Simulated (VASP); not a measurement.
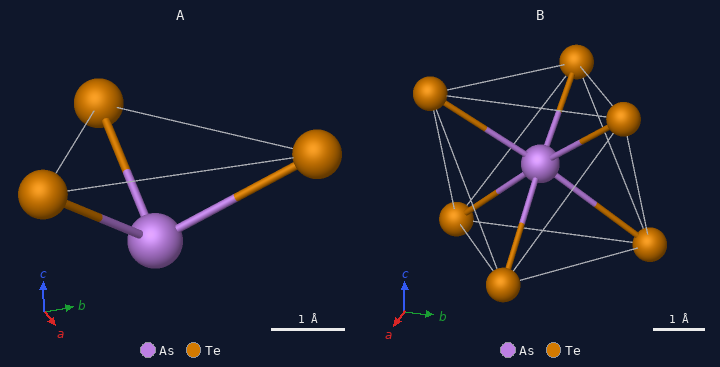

Coordination polyhedra in Te₃As₂ (C2/m). Continuous shape measures are computed against ideal polyhedra (0 is ideal; above about 3 the distortion is strong). Source: an entry of the Crystallography Open Database, as set up for an electronic-structure calculation.

Q: Which coordination does each panel show?

A: A. As1 site, AsTe3: a slightly distorted trigonal pyramid (coordination number 3, S = 0.41; next best trigonal plane, S = 7.6); mean bond 2.71 Å.
B. As2 site, AsTe6: an essentially ideal octahedron (coordination number 6, S = 0.08; next best trigonal prism, S = 16.3); mean bond 2.88 Å.

The PBEsol single point behind this (10 atoms in its input) took 2.4 min of wall time on 4 MPI ranks of AMD EPYC 9R45 (Zen 5). Command: `mpirun -np 4 vasp_std > vasp.out`. The host was shared, so the time is rough.
